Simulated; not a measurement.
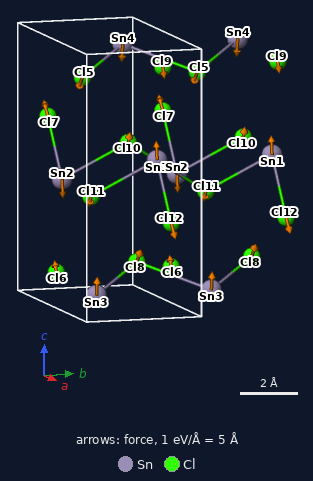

Starting geometry of crystalline SnCl₂ (built on the database_62 type) with the computed forces as orange arrows. Style: ball-and-stick. Shown: the cell of the calculation, repeated 1 × 2 × 1 with one cell outlined, slightly off an axis.

Case: structure listed in a database for this formula (Pnma, No. 62).

All numbers below come from DFT PBE, scalar-relativistic, plane waves, PAW. Settings: plane-wave cutoff 420 eV; k-point mesh 4 × 6 × 4; occupations gaussian; smearing width 0.02 eV; no spin polarisation; cell and atoms relaxed; force threshold 0.01 eV/Å; at most 80 steps.

Q: Is this structure relaxed? If not, where do the atoms go?

A: It isn't relaxed: the largest force vector, on Cl atoms, is 0.15 eV/Å. The final displacements have little in common with the starting forces (cosine between the two patterns −0.28). After 7 accepted moves (8 points after the start) the energy has fallen by 86.9 meV per cell of the calculation. The largest force component goes from 0.14 to 0.0028 eV/Å. The pressure goes from 1.23 to 0.01 GPa. The SCF was repeated once at an unchanged geometry on a basis and grid sized afresh for the cell, which shifted the energy by 5.3 meV per cell of the calculation at most. The largest moves relative to the cell, 0.20 Å, are those of Sn1, Sn2, Sn3 and Sn4. Sn1 goes along −c. Largest moves by element: Sn 0.20 Å, Cl 0.16 Å. The volume changes by +10.6 %, with a 8.064 → 8.137 Å (+0.9 %), b 4.290 → 4.304 Å (+0.3 %), c 9.623 → 10.508 Å (+9.2 %). Some distances before and after: Sn1–Cl11 2.743 → 2.766 Å, Sn1–Cl12 2.608 → 2.618 Å, Sn1–Cl7 3.047 → 3.042 Å. The space group stays Pnma (No. 62).

Timing: the PBE cell relaxation behind this (12 atoms in its input) needed 6.6 min (wall time) on one thread of Arm Neoverse V2, with a peak memory of 0.93 GiB. Command: `dft run input.yaml --threads 1 --pin off --max-ram 2560MiB --backend cpu --events-out ev --progress --plain --runs-dir out`. The host was shared, so the time is rough. The program was a development build.
